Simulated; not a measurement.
# YCI: the band gap up the ladder of functionals

The gap of the published phase of YCI (C2/m) is computed at one geometry with PBE, r2SCAN.

Program: an electronic-structure code. PAW datasets, plane waves. The values are computed, spin-unpolarised, and not measurements.

**1. Starting point**

The cell was relaxed beforehand with r2SCAN+rVV10.

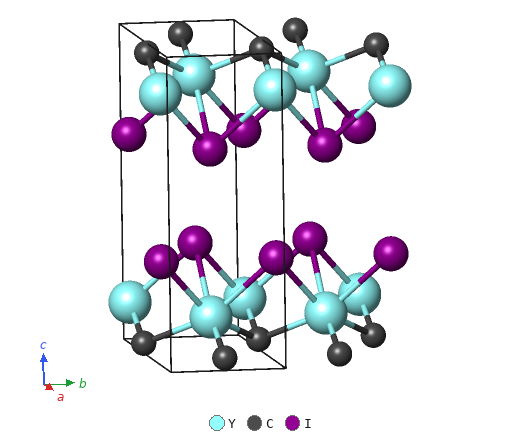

The structure, slightly off an axis: yttrium light teal, carbon dark grey, iodine purple. 1×2×1 conventional cells are drawn.

As a file:

```xyz
6
Lattice="3.6212 -1.9450 -0.0256 3.6212 1.9450 -0.0256 -0.6205 0.0000 10.4538" Properties=species:S:1:pos:R:3 pbc="T T T"
Y     0.9687    0.0000    1.3714
Y     5.6531    0.0000    9.0313
C     3.0486    0.0000    0.3064
C     3.5732    0.0000   10.0962
I     0.8471    0.0000    6.9685
I     5.7747    0.0000    3.4341
```

**2. PBE bands along the symmetry lines**

input.yaml

```yaml
crystal:
  lattice:
    - [3.6211639549, -1.9450178804, -0.0256151379]
    - [3.6211639549, 1.9450178804, -0.0256151379]
    - [-0.620537126, 0.0, 10.4538489416]
  atoms:
    - { symbol: "Y", position: [0.1450597447, 0.1450597447, 0.1318929554] }
    - { symbol: "Y", position: [0.8549402553, 0.8549402553, 0.8681070446] }
    - { symbol: C, position: [0.4236309418, 0.4236309418, 0.0313889102] }
    - { symbol: C, position: [0.5763690582, 0.5763690582, 0.9686110898] }
    - { symbol: I, position: [0.1741503388, 0.1741503388, 0.667452711] }
    - { symbol: I, position: [0.8258496612, 0.8258496612, 0.332547289] }
kpoints:
  mp_grid: { grid: [8, 8, 4] }
  band_path:
    path:
      - [[0.0, 0.0, 0.0], [-0.3224407933021, 0.3224407933021, -5.769834311597e-18]]
      - [[-0.6775592066979, -0.3224407933021, 2.408235232481e-17], [-0.5, -0.5, 2.408235232481e-17], [0.0, 0.0, 0.0], [-0.5, -0.5, 0.5], [-0.680881547127, -0.319118452873, 0.5]]
      - [[-0.319118452873, 0.319118452873, 0.5], [3.045103957439e-20, 3.045103957439e-20, 0.5], [0.0, 0.0, 0.0]]
      - [[-0.5, 1.466926186054e-17, 0.5], [0.0, 0.0, 0.0], [-0.5, 7.683100244748e-18, 6.268773698756e-18]]
    npoints: 10
hamiltonian:
  xc: pbe
scf:
  occupations: { method: fermi_dirac, width: 0.02 }
  n_extra_bands: 5
output:
  forces: true
  stress: true
  eigenvalues: true
```

The run is started by

```console
$ dft run input.yaml --threads 4 --pin off --max-ram 7372MiB --backend cpu --events-out ev --progress --plain --runs-dir out
```

The log of the run:

```text
Warning: RAYON_NUM_THREADS=4 ignored (pool sized by the plan → 4); use --threads N
scf.n_extra_bands = 5 over 32 filled bands (N_el = 64.0): the run solves 37 bands
Engine: dft, x86_64-unknown-linux-gnu
Pseudopotentials: kind: paw
Pseudopotential: Y, paw, valence charge 11, recommended cutoff 420 eV (normal), Y.paw
Pseudopotential: C, paw, valence charge 4, recommended cutoff 420 eV (normal), C.paw
Pseudopotential: I, paw, valence charge 17, recommended cutoff 420 eV (normal), I.paw
Functional definition: PBE
  parameter kappa = 0.804
  parameter beta = 0.06672455060314922
  exchange = pbe_x(kappa = kappa, mu = beta*pi^2/3)
  correlation = pbe_c(beta = beta)
Crystal: 6 atoms, lattice volume = 147.196 Å³
Basis set: ecut = 420 eV, 2893 PW (Γ), exchange–correlation on 60×60×144 points (8 copies of the dense FFT grid, shifted against one another)
Bands: 37, of which v1, the nominal top of the filled ones, is band 32 counted from 1 (31 counted from 0)
Symmetry: 4 space group operations
Space group: C2/m (ITA 12), of the structure as read, at distance tolerance 5.3e-5 Å
k-points: 78 of 256
Non-local potential: Y, projectors of the file, l = 0: 3, l = 1: 2, l = 2: 2, l = 3: 1
Non-local potential: C, projectors of the file, l = 0: 2, l = 1: 2, l = 2: 1
Non-local potential: I, projectors of the file, l = 0: 2, l = 1: 2, l = 2: 2, l = 3: 2
PAW form: soft (Blöchl's): semilocal exchange-correlation on the pseudo side does not see the compensation charge
PAW one-centre angular grid: Y, 590 points (default); XC on 64 Gauss nodes
PAW one-centre angular grid: C, 110 points (default); XC on 64 Gauss nodes
PAW one-centre angular grid: I, 590 points (default); XC on 64 Gauss nodes
Initial density: superposition of atomic densities (neutral atoms: chi_scale 0, normalization atom), corrected by the library's trained network
Initial wavefunctions: pseudopotential atomic-orbital guess
Functional: x = pbe(κ = 0.804, μ = 0.2195149727645171), c = pbe(β = 0.06672455060314922)
SCF iter   1: F=—  HF=-23230.305337 eV  |F-HF|=—  |Δ(HF+E_count)|=         —  Δρ=1.73e-3  dr2=3.16e-3  ethr=1.77e-3  ⟨swp⟩=7.7  Hψ=13256  notcnv=0
preconditioner: auto → LDOS  [metal: Δε(μ)=0.014 eV  Ē_g=8.217 eV  σ=0.020 eV  W_gap=0.17  n_scr=36 (ndim 8)  ℏωp=16.2 eV  f_vac=0.049  D(μ)=1.91/eV (n_scr^D=4)  β→1.0]
SCF iter   2: F=—  HF=-23230.308853 eV  |F-HF|=—  |Δ(HF+E_count)|=   3.52e-3  Δρ=7.37e-4  dr2=1.28e-3  ethr=4.93e-6  ⟨swp⟩=2.6  Hψ=6460  notcnv=0  defer=49
SCF iter   3: F=—  HF=-23230.308492 eV  |F-HF|=—  |Δ(HF+E_count)|=   3.61e-4  Δρ=2.70e-4  dr2=2.57e-4  ethr=2.01e-6  ⟨swp⟩=2.1  Hψ=5660  notcnv=0  defer=49
SCF iter   4: F=—  HF=-23230.308471 eV  |F-HF|=—  |Δ(HF+E_count)|=   2.05e-5  Δρ=1.31e-4  dr2=3.15e-5  ethr=4.01e-7  ⟨swp⟩=3.0  Hψ=5375  notcnv=0  defer=49
SCF iter   5: F=—  HF=-23230.308460 eV  |F-HF|=—  |Δ(HF+E_count)|=   1.08e-5  Δρ=4.06e-5  dr2=3.18e-6  ethr=4.93e-8  ⟨swp⟩=2.0  Hψ=5319  notcnv=0  defer=49
SCF iter   6: F=—  HF=-23230.308461 eV  |F-HF|=—  |Δ(HF+E_count)|=   6.35e-7  Δρ=1.43e-5  dr2=3.11e-7  ethr=4.97e-9  ⟨swp⟩=3.0  Hψ=5413  notcnv=0  defer=49
SCF iter   7: F=-23230.308461 eV  HF=-23230.308461 eV  |F-HF|=3.27e-11  |Δ(HF+E_count)|=   2.42e-7  Δρ=4.08e-6  dr2=2.66e-8  ethr=1.56e-10  ⟨swp⟩=9.3  Hψ=12315  notcnv=0
SCF 1 converged in 7 iterations: F = -23230.308461 eV  dr2 = 2.66e-8
NSCF: frozen V_eff on 94 k-points
SCF converged after 7 iterations
Free energy (F): -23230.308461 eV
Harris-Foulkes:  -23230.308461 eV  (|F-HF|=3.27e-11)
Internal energy: -23230.305922 eV  (E = F + TS)
E sigma→0 (E₀):  -23230.307192 eV
Entropy (-TS):   -0.002539 eV (-0.423 meV/atom)
Fermi energy:    9.145619 eV
--- Per-component energies (eV) ---
  E_band       = -933.726379
  E_kinetic    = 1166.424870
  E_local      = -5352.508257  (includes V_loc(G=0)·N_el)
  E_nonlocal   = -26.699491
  E_hartree    = 2504.556758
  E_xc         = -701.005086
  E_vxc        = -777.232105  (∫ρ·V_xc dr)
  E_paw        = -15481.472455  (= ΣΔE_a)
  E_vpaw       = -952.824703  (= ΣTr[D̂ρ^β])
  E_aug_tail   = 0.000033  (compensation charges beyond the density's cutoff)
  E_ewald      = -5339.602294
  E_smearing   = -0.002539  (= −TS)
  E_closure    = -0.000000  (closes the sum)
  Σ components = -23230.308461   (vs F -23230.308461, Δ=0.00e0)
--- Forces (eV/Å), atoms counted from 1 ---
  atom   1  Y     -0.01771064     0.00000000    -0.02166233
  atom   2  Y      0.01771064    -0.00000000     0.02166233
  atom   3  C     -0.13016462     0.00000000     0.00495758
  atom   4  C      0.13016462    -0.00000000    -0.00495758
  atom   5  I     -0.00719105    -0.00000000     0.00933722
  atom   6  I      0.00719105     0.00000000    -0.00933722
  max |Σ_I F_I| component: 2.78e-17 eV/Å
--- Stress (GPa, compression-positive) ---
        1.225574       0.000000      -0.101493
        0.000000       1.066657       0.000000
       -0.101495       0.000000       1.250996
  P = ⅓ Tr σ = 1.1811 GPa (11.811 kbar)
--- Band table (eV; the first three rows and the last of 78) ---
  k-point 0: bands = ["-36.3365", "-36.3363", "-36.3337", "-36.3337", "-36.3291", "-36.3289", "-36.3118", "-36.3117", "-36.3092", "-36.3091", "-33.6237", "-33.5844", "-13.9555", "-13.5964", "-13.5885", "-13.5824", "-13.5685", "-13.4874", "-5.8426", "-4.4282", "-4.2764", "2.3871", "3.8304", "4.0231", "4.4842", "5.3623", "6.5626", "7.0157", "7.2251", "7.2538", "7.5816", "8.6628", "9.1862", "9.9712", "11.0211", "11.7444", "12.0233"]
  k-point 1: bands = ["-36.3365", "-36.3363", "-36.3337", "-36.3337", "-36.3291", "-36.3289", "-36.3118", "-36.3117", "-36.3092", "-36.3091", "-33.6237", "-33.5844", "-13.9554", "-13.5964", "-13.5885", "-13.5825", "-13.5685", "-13.4874", "-5.8405", "-4.4599", "-4.2458", "2.3601", "3.8583", "4.0530", "4.4837", "5.4094", "6.4071", "7.0594", "7.2027", "7.2863", "7.5430", "8.6672", "9.2215", "9.9887", "11.0440", "11.8498", "12.0237"]
  k-point 2: bands = ["-36.3365", "-36.3363", "-36.3337", "-36.3337", "-36.3291", "-36.3289", "-36.3118", "-36.3117", "-36.3092", "-36.3091", "-33.6237", "-33.5844", "-13.9554", "-13.5965", "-13.5885", "-13.5825", "-13.5685", "-13.4874", "-5.8383", "-4.4845", "-4.2223", "2.3345", "3.8771", "4.0914", "4.4833", "5.4728", "6.2501", "7.0859", "7.1842", "7.3330", "7.4904", "8.6714", "9.2547", "10.0049", "11.0695", "11.9599", "11.9987"]
  k-point 77: bands = ["-36.3365", "-36.3362", "-36.3337", "-36.3336", "-36.3291", "-36.3288", "-36.3117", "-36.3117", "-36.3084", "-36.3083", "-33.6015", "-33.5884", "-13.9788", "-13.7402", "-13.6709", "-13.6186", "-13.5769", "-13.5423", "-5.6255", "-3.9809", "-3.9295", "1.9841", "3.7378", "4.3996", "4.4254", "4.9089", "5.5017", "5.9069", "6.1617", "6.7214", "6.9994", "8.7559", "10.7505", "11.4205", "11.8149", "11.9759", "12.3882"]
```

Run time: 7.5 s. Hardware: 4 threads of Intel Xeon 6975P-C (Granite Rapids), shared host; peak memory 0.7 GiB.

Levels at the named points, in eV from the top of band v (v: the last filled band by count, c: the next):

```
point    v−1      v      c   c+1
    Γ  -2.23  -1.15  -0.63  0.16
    C  -3.76  -0.67  -0.48  1.00
  C_2  -3.76  -0.67  -0.48  1.00
  Y_2  -2.90  -1.12   1.31  1.77
  M_2  -2.82  -1.06   0.93  1.60
    D  -3.88  -0.69  -0.40  1.16
  D_2  -3.88  -0.69  -0.40  1.16
    A  -2.33  -1.14  -0.56  0.19
  L_2  -3.29  -2.41   1.05  1.39
  V_2  -3.31  -2.50   1.23  1.48
```

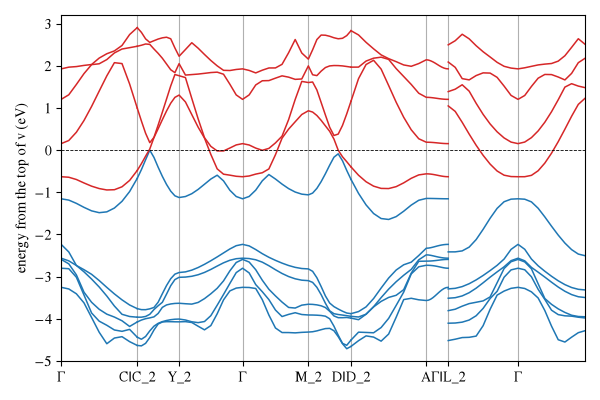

PBE bands near the gap: v and below blue, c and above red.

With PBE the last filled band overlaps the next by 0.94 eV, so there is no gap.

**3. Single point with r2SCAN**

After the self-consistent run the levels are solved at the k-points that the input lists.

Edit input.yaml of step 2 so:

```diff
@@ -16,9 +16,16 @@
     path:
-      - [[0.0, 0.0, 0.0], [-0.3224407933021, 0.3224407933021, -5.769834311597e-18]]
-      - [[-0.6775592066979, -0.3224407933021, 2.408235232481e-17], [-0.5, -0.5, 2.408235232481e-17], [0.0, 0.0, 0.0], [-0.5, -0.5, 0.5], [-0.680881547127, -0.319118452873, 0.5]]
-      - [[-0.319118452873, 0.319118452873, 0.5], [3.045103957439e-20, 3.045103957439e-20, 0.5], [0.0, 0.0, 0.0]]
-      - [[-0.5, 1.466926186054e-17, 0.5], [0.0, 0.0, 0.0], [-0.5, 7.683100244748e-18, 6.268773698756e-18]]
-    npoints: 10
+      - [0.0, 0.0, 0.0]
+      - [-0.3224407933, 0.3224407933, 0.0]
+      - [-0.6775592067, -0.3224407933, 0.0]
+      - [-0.5, -0.5, 0.0]
+      - [-0.5, -0.5, 0.5]
+      - [-0.6808815471, -0.3191184529, 0.5]
+      - [-0.3191184529, 0.3191184529, 0.5]
+      - [0.0, 0.0, 0.5]
+      - [-0.5, 0.0, 0.5]
+      - [-0.6242914447, -0.3757085553, 0.0]
+      - [-0.193464476, 0.193464476, 0.0]
+    npoints: 1
 hamiltonian:
-  xc: pbe
+  xc: r2scan
 scf:
```

The run is started by

```console
$ dft run input.yaml --threads 4 --pin off --max-ram 7372MiB --backend cpu --events-out ev --progress --plain --runs-dir out
```

The log of the run:

```text
Warning: RAYON_NUM_THREADS=4 ignored (pool sized by the plan → 4); use --threads N
scf.n_extra_bands = 5 over 32 filled bands (N_el = 64.0): the run solves 37 bands
[... 2 set-up lines as earlier in the session ...]
Pseudopotential: Y, paw, valence charge 11, recommended cutoff 500 eV (meta_gga), Y.paw
Pseudopotential: C, paw, valence charge 4, recommended cutoff 500 eV (meta_gga), C.paw
Pseudopotential: I, paw, valence charge 17, recommended cutoff 500 eV (meta_gga), I.paw
Functional definition: r2SCAN
  parameter k0 = 0.174
  parameter k1 = 0.065
  parameter a1 = 4.9479
  exchange = r2scan_x(k0 = k0, k1 = k1, a1 = a1)
  correlation = r2scan_c
Crystal: 6 atoms, lattice volume = 147.196 Å³
Basis set: ecut = 500 eV, 3743 PW (Γ), exchange–correlation on 120×120×320 points (64 copies of the dense FFT grid, shifted against one another)
Bands: 37, of which v1, the nominal top of the filled ones, is band 32 counted from 1 (31 counted from 0)
[... 2 set-up lines as earlier in the session ...]
k-points: 78 of 256
[... 4 set-up lines as earlier in the session ...]
PAW frozen core: Y, regenerated for the run's functional (the file was generated under x = pbe(κ = 0.804, μ = 0.2195149727645171), c = pbe(β = 0.06672455060314922))
PAW frozen core: C, regenerated for the run's functional (the file was generated under x = pbe(κ = 0.804, μ = 0.2195149727645171), c = pbe(β = 0.06672455060314922))
PAW frozen core: I, regenerated for the run's functional (the file was generated under x = pbe(κ = 0.804, μ = 0.2195149727645171), c = pbe(β = 0.06672455060314922))
PAW one-centre angular grid: Y, 590 points (default); XC on 160 Gauss nodes
PAW one-centre angular grid: C, 302 points (default); XC on 239 of its mesh's 2573 points in the sphere
PAW one-centre angular grid: I, 590 points (default); XC on 160 Gauss nodes
[... 2 set-up lines as earlier in the session ...]
Functional: x = r2scan, c = r2scan; τ floored in thin density (d = 2e-4 eV/Å³)
SCF iter   1: F=—  HF=-23285.098676 eV  |F-HF|=—  |Δ(HF+E_count)|=         —  Δρ=5.26e-3  dr2=8.01e-2  dr2_τ=3.11e-1  ethr=1.77e-3  ⟨swp⟩=8.5  Hψ=13641  notcnv=0
preconditioner: auto → LDOS  [metal: Δε(μ)=0.008 eV  Ē_g=8.900 eV  σ=0.020 eV  W_gap=0.10  n_scr=36 (ndim 8)  ℏωp=16.2 eV  f_vac=0.049  D(μ)=2.80/eV (n_scr^D=14)  β→1.0]
SCF iter   2: F=—  HF=-23285.174847 eV  |F-HF|=—  |Δ(HF+E_count)|=   7.62e-2  Δρ=2.42e-3  dr2=1.69e-2  dr2_τ=1.56e-3  ethr=1.25e-4  ⟨swp⟩=4.0  Hψ=5947  notcnv=0  defer=47
SCF iter   3: F=—  HF=-23285.175876 eV  |F-HF|=—  |Δ(HF+E_count)|=   1.03e-3  Δρ=1.62e-3  dr2=9.10e-3  dr2_τ=9.65e-5  ethr=2.63e-5  ⟨swp⟩=3.7  Hψ=6043  notcnv=0  defer=47
SCF iter   4: F=—  HF=-23285.174228 eV  |F-HF|=—  |Δ(HF+E_count)|=   1.65e-3  Δρ=6.44e-4  dr2=1.08e-3  dr2_τ=1.98e-5  ethr=1.42e-5  ⟨swp⟩=2.4  Hψ=5700  notcnv=0  defer=47
SCF iter   5: F=—  HF=-23285.174042 eV  |F-HF|=—  |Δ(HF+E_count)|=   1.86e-4  Δρ=2.29e-4  dr2=1.07e-4  dr2_τ=6.00e-6  ethr=1.68e-6  ⟨swp⟩=2.0  Hψ=3711  notcnv=0  defer=47
SCF iter   6: F=—  HF=-23285.174043 eV  |F-HF|=—  |Δ(HF+E_count)|=   9.93e-7  Δρ=6.95e-5  dr2=1.15e-5  dr2_τ=4.19e-7  ethr=1.68e-7  ⟨swp⟩=2.0  Hψ=4282  notcnv=0  defer=47
SCF iter   7: F=—  HF=-23285.173999 eV  |F-HF|=—  |Δ(HF+E_count)|=   4.46e-5  Δρ=1.83e-5  dr2=5.10e-7  dr2_τ=4.70e-8  ethr=1.79e-8  ⟨swp⟩=2.0  Hψ=4458  notcnv=0  defer=47
SCF iter   8: F=-23285.173999 eV  HF=-23285.173999 eV  |F-HF|=6.16e-9  |Δ(HF+E_count)|=   2.34e-7  Δρ=6.16e-6  dr2=5.43e-8  dr2_τ=4.38e-9  ethr=1.56e-10  ⟨swp⟩=10.8  Hψ=12954  notcnv=0
SCF 1 converged in 8 iterations: F = -23285.173999 eV  dr2 = 5.43e-8
NSCF: frozen V_eff on 11 k-points
SCF converged after 8 iterations
Free energy (F): -23285.173999 eV
Harris-Foulkes:  -23285.173999 eV  (|F-HF|=6.16e-9)
Internal energy: -23285.170034 eV  (E = F + TS)
E sigma→0 (E₀):  -23285.172017 eV
Entropy (-TS):   -0.003965 eV (-0.661 meV/atom)
Fermi energy:    9.250498 eV
--- Per-component energies (eV) ---
  E_band       = -983.725437
  E_kinetic    = 1165.545747
  E_local      = -5347.612919  (includes V_loc(G=0)·N_el)
  E_nonlocal   = -27.613759
  E_hartree    = 2501.461026
  E_xc         = -675.070686
  E_vxc        = -856.799431  (∫ρ·V_xc dr)
  E_paw        = -15562.065757  (= ΣΔE_a)
  E_vpaw       = -967.369284  (= ΣTr[D̂ρ^β])
  E_aug_tail   = -0.000043  (compensation charges beyond the density's cutoff)
  E_vtau       = 47.205276  (kinetic-family band-sum trace: ∫τ·v_τ [+ j·A + Jᵃ·Aᵃ] dr)
  E_ewald      = -5339.602294
  E_core_change = -0.211348  (= ΣΔE_core)
  E_smearing   = -0.003965  (= −TS)
  E_closure    = 0.000000  (closes the sum)
  Σ components = -23285.173999   (vs F -23285.173999, Δ=0.00e0)
--- Forces (eV/Å), atoms counted from 1 ---
  atom   1  Y      0.01727983     0.00000000    -0.01169240
  atom   2  Y     -0.01727983    -0.00000000     0.01169240
  atom   3  C      0.01801305     0.00000000    -0.01158943
  atom   4  C     -0.01801305    -0.00000000     0.01158943
  atom   5  I      0.00117614    -0.00000000     0.01043539
  atom   6  I     -0.00117614     0.00000000    -0.01043539
  max |Σ_I F_I| component: 3.47e-18 eV/Å
--- Stress (GPa, compression-positive) ---
        0.828088       0.000000       0.052447
        0.000000       0.893010       0.000000
        0.052442       0.000000       0.844803
  P = ⅓ Tr σ = 0.8553 GPa (8.553 kbar)
--- Band table (eV; the first three rows and the last of 78) ---
  k-point 0: bands = ["-37.4187", "-37.4184", "-37.4171", "-37.4170", "-37.4105", "-37.4102", "-37.3933", "-37.3932", "-37.3897", "-37.3896", "-35.2618", "-35.2215", "-14.9403", "-14.5685", "-14.5618", "-14.5599", "-14.5317", "-14.4467", "-6.8248", "-5.0296", "-4.8582", "1.8631", "3.5383", "3.7486", "4.2026", "5.0657", "6.3129", "6.7743", "6.9732", "7.0254", "7.3516", "8.6444", "9.2210", "10.1692", "11.2764", "12.0502", "12.2588"]
  k-point 1: bands = ["-37.4187", "-37.4184", "-37.4171", "-37.4170", "-37.4105", "-37.4102", "-37.3933", "-37.3932", "-37.3897", "-37.3896", "-35.2618", "-35.2215", "-14.9402", "-14.5685", "-14.5618", "-14.5599", "-14.5317", "-14.4467", "-6.8235", "-5.0559", "-4.8323", "1.8406", "3.5584", "3.7747", "4.2021", "5.1285", "6.1532", "6.8132", "6.9559", "7.0589", "7.3127", "8.6483", "9.2544", "10.1876", "11.2935", "12.1316", "12.2636"]
  k-point 2: bands = ["-37.4187", "-37.4184", "-37.4171", "-37.4170", "-37.4105", "-37.4102", "-37.3933", "-37.3933", "-37.3897", "-37.3896", "-35.2618", "-35.2215", "-14.9402", "-14.5685", "-14.5619", "-14.5599", "-14.5317", "-14.4467", "-6.8221", "-5.0771", "-4.8113", "1.8189", "3.5728", "3.8057", "4.2016", "5.2134", "5.9861", "6.8315", "6.9463", "7.1078", "7.2586", "8.6521", "9.2860", "10.2047", "11.3127", "12.2308", "12.2343"]
  k-point 77: bands = ["-37.4189", "-37.4184", "-37.4171", "-37.4169", "-37.4104", "-37.4100", "-37.3933", "-37.3932", "-37.3888", "-37.3887", "-35.2382", "-35.2257", "-14.9653", "-14.7090", "-14.6449", "-14.5993", "-14.5478", "-14.5032", "-6.6083", "-4.5450", "-4.4884", "1.4122", "3.4430", "4.1012", "4.1379", "4.6394", "5.2306", "5.6428", "5.8954", "6.4722", "6.7523", "8.9174", "10.9074", "11.6636", "11.9451", "12.1964", "12.6127"]
```

Wall time 12 s (4 threads of Intel Xeon 6975P-C (Granite Rapids), shared host); peak memory 1 GiB.

Near the gap, in eV above the top of the last filled band v; c is the band after it:

| point | v−1 | v | c | c+1 |
| --- | --- | --- | --- | --- |
| Γ | -2.56 | -1.27 | -0.69 | 0.26 |
| C | -4.12 | -0.74 | -0.52 | 1.12 |
| C_2 | -4.12 | -0.74 | -0.52 | 1.12 |
| Y_2 | -3.24 | -1.06 | 1.35 | 1.93 |
| M_2 | -3.16 | -0.99 | 1.00 | 1.75 |
| D | -4.25 | -0.76 | -0.43 | 1.29 |

r2SCAN: no gap; the band counted as the lowest empty one dips 1.01 eV below the top of the last filled one.

**4. Results**

| level | gap (eV) | kind | from PBE (eV) |
| --- | --- | --- | --- |
| PBE | -0.94 | overlap | 0 |
| r2SCAN | -1.01 | overlap | -0.07 |

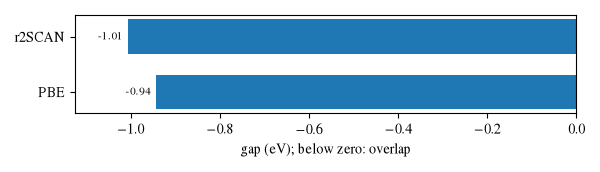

The gap by level: semilocal functionals blue.

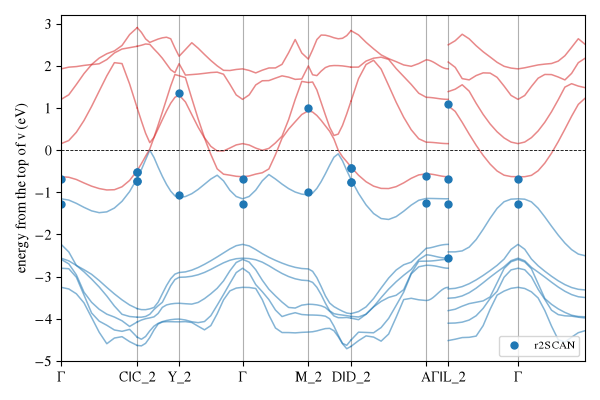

Bands v and c of other levels at the special points, laid over the PBE bands; each set has its own valence top at zero.

What this shows: No level opens a gap. Spin-orbit coupling is left out, though the cell holds I (Z = 53); in an element this heavy it can shift bands and gaps by tenths of an eV.
